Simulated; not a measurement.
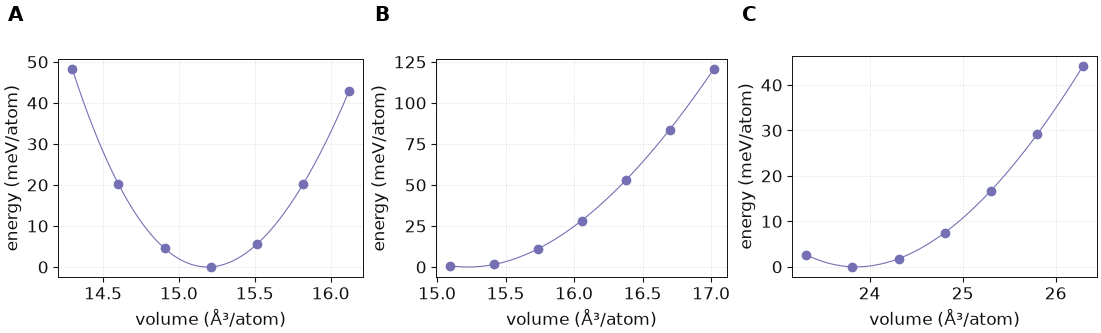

Each panel shows the energy against volume for one of these solids: CdS, F-43m (No. 216); NbRu, P4/mmm (No. 123); TiW, Cmmm (No. 65).

Computed with an electronic-structure code: all-electron LAPW DFT, no spin polarisation; energies at scaled volumes of the given cell, shape and fractions fixed, counted from the fit's minimum, third-order Birch-Murnaghan fit. Level: LDA.

Which panel belongs to which solid?

Answer. A is NbRu (energy from 0.02 meV/atom to 48.25 meV/atom, V0 15.19 Å³/atom, B0 266 GPa); B is TiW (energy from 1 meV/atom to 120 meV/atom, V0 15.23 Å³/atom, B0 219 GPa); C is CdS (energy from 0.01 meV/atom to 44.25 meV/atom, V0 23.85 Å³/atom, B0 68.1 GPa).

For NbRu, limits of the calculation: the atomic fractions, and in a volume scan the shape, are frozen while scaling, which makes layered, chain and framework solids too stiff.

For TiW, limits of the calculation: the atomic fractions, and in a volume scan the shape, are frozen while scaling, which makes layered, chain and framework solids too stiff.

Time and hardware: 3 timed runs behind this (LDA equation of state; inputs of 2 atoms) took 79 s to 4.5 min of wall time each, on one thread of Arm Neoverse V1. The hosts were shared, so the times are rough. The program was a development build.
